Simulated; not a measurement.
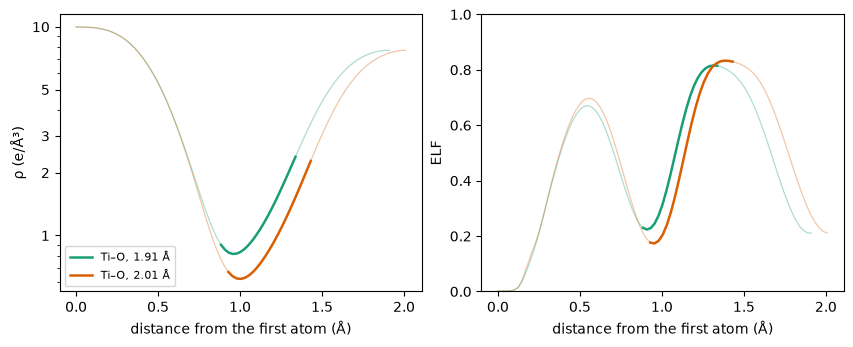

Figure 1: TiO$_{2}$. Valence charge density (pseudo) and electron localisation function along straight lines between neighbouring atoms. Thin, pale parts lie inside the atomic spheres.

Space group P-42₁m; not relaxed (largest force 0.3 eV/Å); computed without spin polarisation; Hubbard U of 4 eV on Ti d only.

Level of theory: DFT PBE+U, scalar-relativistic, plane waves, PAW.

The density is the valence pseudo-density of a PAW calculation; it isn't the true density close to the nuclei.

### What can be read from the curves?

Ti–O (1.91 Å): ρ is about 0.82 e/Å³ halfway; the ELF peaks at about 0.80 in the valence shell of O, 0.6 Å from its nucleus, and is about 0.25 at the midpoint: no localised pair shows between them.
Ti–O (2.01 Å): the density is about 0.62 e/Å³ at the midpoint; the ELF peaks at about 0.85 in the valence shell of O, 0.6 Å from its nucleus, and is about 0.20 at the midpoint; no shared electron pair shows on this line.

Run time: a run of the PBE+U single point behind this (6 atoms in its input) took 28 s on 2 threads of Intel Xeon at 2.5 GHz (Skylake/Cascade Lake), with a peak memory of 0.45 GiB. The host was shared with other jobs. The program was a development build.
